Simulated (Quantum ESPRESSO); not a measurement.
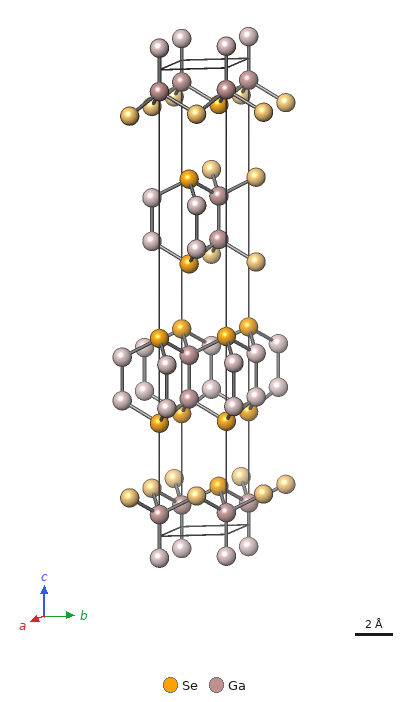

The structure (ball-and-stick view of the cell 3 times as large as that of the calculation, set on its symmetry axes, seen slightly off an axis; neighbours outside the cell are drawn fainter). An atom can appear more than once, as a periodic image. Near neighbours in the periodic cell (some may lie outside the picture): Se has 3 Ga at 2.47 Å; Ga has 1 Ga at 2.44 Å and 3 Se at 2.47 Å.

GaSe: single-point calculation

The run: single-point calculation of GaSe (4 atoms in the cell). Method and program: Kohn-Sham DFT of a periodic cell, LDA, GBRV 1.5 LDA (Quantum ESPRESSO 7.5).

The structure derives from a Materials Project entry. The run did not end well.

### The input
```
&CONTROL
  calculation = 'scf'
  prefix = 'pwscf'
  outdir = './tmp'
  pseudo_dir = './pseudo'
  tstress = .true.
  disk_io = 'nowf'
/
&SYSTEM
  ibrav = 0
  nat = 4
  ntyp = 2
  ecutwfc = 56
  ecutrho = 448
  nbnd = 34
  occupations = 'smearing'
  smearing = 'fd'
  degauss = 0.00367493
/
&ELECTRONS
  conv_thr = 8d-10
  electron_maxstep = 120
  mixing_beta = 0.5
/
ATOMIC_SPECIES
Se    78.9710 se_lda_v1.uspp.F.UPF
Ga    69.7230 ga_lda_v1.4.uspp.F.UPF
CELL_PARAMETERS angstrom
   1.8870902652    1.0895120726    8.7046986292
  -1.8870902652    1.0895120726    8.7046986292
   0.0000000000   -2.1790241452    8.7046986292
ATOMIC_POSITIONS crystal
Se     0.5759746700    0.5759746700    0.5759746700
Se     0.7576723700    0.7576723700    0.7576723700
Ga     0.9535395200    0.9535395200    0.9535395200
Ga     0.0468134400    0.0468134400    0.0468134400
K_POINTS automatic
7 7 7 0 0 0
```

Machine: 2 threads of Intel Xeon @ 2.90GHz (Ice Lake), 128 GiB of memory available, shared host.

Run as:
```bash
OMP_NUM_THREADS=1 mpirun -n 2 pw.x -nk 2 -in pw.in > pw.out
```

### Log
```
This program is part of the open-source Quantum ESPRESSO suite
     for quantum simulation of materials; please cite
         "P. Giannozzi et al., J. Phys.:Condens. Matter 21 395502 (2009);
         "P. Giannozzi et al., J. Phys.:Condens. Matter 29 465901 (2017);
         "P. Giannozzi et al., J. Chem. Phys. 152 154105 (2020);
          URL
     in publications or presentations arising from this work. More details at

     Message from routine setup:
     using ibrav=0 with symmetry is DISCOURAGED, use correct ibrav instead

     K-points division:     npool     =       2
     Subspace diagonalization in iterative solution of the eigenvalue problem:
     a serial algorithm will be used

     G-vector sticks info
     --------------------
     sticks:   dense  smooth     PW     G-vecs:    dense   smooth      PW
     Sum        4207    2091    661               115905    40843    7195

     Using Slab Decomposition

     bravais-lattice index     =            0
     lattice parameter (alat)  =      16.9571  a.u.
     unit-cell volume          =     724.6467 (a.u.)^3
     number of atoms/cell      =            4
     number of atomic types    =            2
     number of electrons       =        50.00
     number of Kohn-Sham states=           34
     kinetic-energy cutoff     =      56.0000  Ry
     charge density cutoff     =     448.0000  Ry
     scf convergence threshold =      8.0E-10
     mixing beta               =       0.5000
     number of iterations used =            8  plain     mixing
     Exchange-correlation=  SLA  PZ   NOGX NOGC
                           (   1   1   0   0   0   0   0)

     celldm(1)=  16.957060  celldm(2)=   0.000000  celldm(3)=   0.000000
     celldm(4)=   0.000000  celldm(5)=   0.000000  celldm(6)=   0.000000

     crystal axes: (cart. coord. in units of alat)
               a(1) = (   0.210301   0.121417   0.970068 )
               a(2) = (  -0.210301   0.121417   0.970068 )
               a(3) = (   0.000000  -0.242834   0.970068 )

     reciprocal axes: (cart. coord. in units 2 pi/alat)
               b(1) = (  2.377546  1.372677  0.343619 )
               b(2) = ( -2.377546  1.372677  0.343619 )
               b(3) = ( -0.000000 -2.745354  0.343619 )

     PseudoPot. # 1 for Se read from file:
     se_lda_v1.uspp.F.UPF
     Pseudo is Ultrasoft + core correction, Zval =  6.0
     Generated by new atomic code, or converted to UPF format
     Using radial grid of  877 points,  6 beta functions with:
                l(1) =   0
                l(2) =   0
                l(3) =   1
                l(4) =   1
                l(5) =   2
                l(6) =   2
     Q(r) pseudized with  8 coefficients,  rinner =    1.300   1.300   1.300
                                                       1.300   1.300

     PseudoPot. # 2 for Ga read from file:
     ga_lda_v1.4.uspp.F.UPF
     Pseudo is Ultrasoft + core correction, Zval = 19.0
     Generated by new atomic code, or converted to UPF format
     Using radial grid of  871 points,  6 beta functions with:
                l(1) =   0
                l(2) =   0
                l(3) =   1
                l(4) =   1
                l(5) =   2
                l(6) =   2
     Q(r) pseudized with  8 coefficients,  rinner =    1.250   1.250   1.250
                                                       1.250   1.250

     atomic species   valence    mass     pseudopotential
     Se                6.00    78.97100     Se( 1.00)
     Ga               19.00    69.72300     Ga( 1.00)

      6 Sym. Ops. (no inversion) found

   Cartesian axes

     site n.     atom                  positions (alat units)
         1        Se     tau(   1) = (   0.0000000  -0.0000000   1.6762033  )
         2        Se     tau(   2) = (  -0.0000000  -0.0000000   2.2049806  )
         3        Ga     tau(   3) = (   0.0000000  -0.0000000   2.7749938  )
         4        Ga     tau(   4) = (  -0.0000000   0.0000000   0.1362366  )

     number of k points=    44  Fermi-Dirac smearing, width (Ry)=  0.0037
                       cart. coord. in units 2pi/alat
        k(    1) = (   0.0000000   0.0000000   0.0000000), wk =   0.0058309
        k(    2) = (  -0.0000000  -0.3921935   0.0490884), wk =   0.0349854
        k(    3) = (  -0.0000000  -0.7843869   0.0981767), wk =   0.0349854
        k(    4) = (  -0.0000000  -1.1765804   0.1472651), wk =   0.0349854
        k(    5) = (  -0.3396495  -0.1960967   0.0981767), wk =   0.0349854
        k(    6) = (  -0.3396495  -0.5882902   0.1472651), wk =   0.0699708
        k(    7) = (  -0.3396495  -0.9804836   0.1963535), wk =   0.0699708
        k(    8) = (  -0.3396495   1.3726771  -0.0981767), wk =   0.0699708
        k(    9) = (  -0.3396495   0.9804836  -0.0490884), wk =   0.0699708
        k(   10) = (  -0.3396495   0.5882902  -0.0000000), wk =   0.0349854
        k(   11) = (  -0.6792990  -0.3921935   0.1963535), wk =   0.0349854
        k(   12) = (  -0.6792990  -0.7843869   0.2454419), wk =   0.0699708
        k(   13) = (  -0.6792990   1.5687738  -0.0490884), wk =   0.0699708
        k(   14) = (  -0.6792990   1.1765804  -0.0000000), wk =   0.0349854
        k(   15) = (  -1.0189485  -0.5882902   0.2945302), wk =   0.0349854
        k(   16) = (  -1.0189485   1.7648705  -0.0000000), wk =   0.0349854
        k(   17) = (  -0.0000000   0.0000000   0.1472651), wk =   0.0116618
        k(   18) = (  -0.0000000  -0.3921935   0.1963535), wk =   0.0349854
        k(   19) = (  -0.0000000  -0.7843869   0.2454419), wk =   0.0349854
        k(   20) = (   0.0000000   1.5687738  -0.0490884), wk =   0.0349854
        k(   21) = (   0.0000000   1.1765804  -0.0000000), wk =   0.0349854
        k(   22) = (  -0.0000000   0.7843869   0.0490884), wk =   0.0349854
        k(   23) = (  -0.3396495  -0.1960967   0.2454419), wk =   0.0349854
        k(   24) = (  -0.3396495  -0.5882902   0.2945302), wk =   0.0699708
        k(   25) = (  -0.3396495   1.7648705  -0.0000000), wk =   0.0699708
        k(   26) = (  -0.3396495   1.3726771   0.0490884), wk =   0.0699708
        k(   27) = (  -0.3396495   0.9804836   0.0981767), wk =   0.0699708
        k(   28) = (  -0.6792990  -0.3921935   0.3436186), wk =   0.0349854
        k(   29) = (  -0.6792990   1.9609673   0.0490884), wk =   0.0699708
        k(   30) = (  -0.6792990   1.5687738   0.0981767), wk =   0.0699708
        k(   31) = (  -0.6792990   1.1765804   0.1472651), wk =   0.0699708
        k(   32) = (   1.3585980   0.7843869  -0.2454419), wk =   0.0349854
        k(   33) = (   1.3585980   0.3921935  -0.1963535), wk =   0.0699708
        k(   34) = (   1.0189485   0.5882902  -0.1472651), wk =   0.0349854
        k(   35) = (  -0.0000000   0.0000000   0.2945302), wk =   0.0116618
        k(   36) = (  -0.0000000  -0.3921935   0.3436186), wk =   0.0349854
        k(   37) = (   0.0000000   1.9609673   0.0490884), wk =   0.0349854
        k(   38) = (  -0.0000000   1.5687738   0.0981767), wk =   0.0349854
        k(   39) = (  -0.3396495  -0.1960967   0.3927070), wk =   0.0349854
        k(   40) = (  -0.3396495   2.1570640   0.0981767), wk =   0.0699708
        k(   41) = (  -0.3396495   1.7648705   0.1472651), wk =   0.0699708
        k(   42) = (   1.6982475   0.9804836  -0.1963535), wk =   0.0349854
        k(   43) = (  -0.0000000   0.0000000   0.4417954), wk =   0.0116618
        k(   44) = (  -0.0000000   2.3531607   0.1472651), wk =   0.0349854

     Dense  grid:   115905 G-vectors     FFT dimensions: ( 120, 120, 120)

     Smooth grid:    40843 G-vectors     FFT dimensions: (  81,  81,  81)

     Initial potential from superposition of free atoms

     starting charge      47.9999, renormalised to      50.0000
     Starting wfcs are   32 randomized atomic wfcs +    2 random wfcs

     Self-consistent Calculation

     iteration #  1     ecut=    56.00 Ry     beta= 0.50
     Davidson diagonalization with overlap
     ethr =  1.00E-02,  avg # of iterations =  5.3

     total energy              =    -911.88914647 Ry
     estimated scf accuracy    <       9.73257100 Ry

     iteration #  2     ecut=    56.00 Ry     beta= 0.50
     Davidson diagonalization with overlap
     ethr =  1.00E-02,  avg # of iterations =  2.1

     total energy              =    -915.68786206 Ry
     estimated scf accuracy    <       4.20848819 Ry

     iteration #  3     ecut=    56.00 Ry     beta= 0.50
     Davidson diagonalization with overlap
     ethr =  8.42E-03,  avg # of iterations =  2.0

     total energy              =    -916.39399592 Ry
     estimated scf accuracy    <       0.87325182 Ry

     iteration #  4     ecut=    56.00 Ry     beta= 0.50
     Davidson diagonalization with overlap
     ethr =  1.75E-03,  avg # of iterations =  2.0

     total energy              =    -916.46780211 Ry
     estimated scf accuracy    <       0.06733016 Ry

     iteration #  5     ecut=    56.00 Ry     beta= 0.50
     Davidson diagonalization with overlap
     ethr =  1.35E-04,  avg # of iterations =  2.8

     total energy              =    -916.47903885 Ry
     estimated scf accuracy    <       0.00243139 Ry

     iteration #  6     ecut=    56.00 Ry     beta= 0.50
     Davidson diagonalization with overlap
     ethr =  4.86E-06,  avg # of iterations =  5.1

     total energy              =    -916.47932585 Ry
     estimated scf accuracy    <       0.00165347 Ry

     iteration #  7     ecut=    56.00 Ry     beta= 0.50
     Davidson diagonalization with overlap
     ethr =  3.31E-06,  avg # of iterations =  2.0

     total energy              =    -916.47981694 Ry
     estimated scf accuracy    <       0.00004547 Ry

     iteration #  8     ecut=    56.00 Ry     beta= 0.50
     Davidson diagonalization with overlap
     ethr =  9.09E-08,  avg # of iterations =  5.0

     total energy              =    -916.47984306 Ry
     estimated scf accuracy    <       0.00000589 Ry

     iteration #  9     ecut=    56.00 Ry     beta= 0.50
     Davidson diagonalization with overlap
     ethr =  1.18E-08,  avg # of iterations =  3.8

     total energy              =    -916.47984471 Ry
     estimated scf accuracy    <       0.00000023 Ry

     iteration # 10     ecut=    56.00 Ry     beta= 0.50
     Davidson diagonalization with overlap
     ethr =  4.69E-10,  avg # of iterations =  5.7

     total energy              =    -916.47984486 Ry
     estimated scf accuracy    <       0.00000012 Ry

     iteration # 11     ecut=    56.00 Ry     beta= 0.50
     Davidson diagonalization with overlap
     ethr =  2.32E-10,  avg # of iterations =  2.0

     total energy              =    -916.47984489 Ry
     estimated scf accuracy    <       0.00000001 Ry

     iteration # 12     ecut=    56.00 Ry     beta= 0.50
     Davidson diagonalization with overlap
```

### Outcome

```json
{"quantity": "outcome", "value": "stopped at the time limit"}
{"quantity": "space group (tolerance 0.01 Å)", "value": "R3m (160)"}
{"quantity": "wall time", "value": "11 min"}
{"quantity": "peak memory", "value": "0.1 GiB"}
```

### What went wrong

The run was cut off by its time limit, so the output is incomplete.
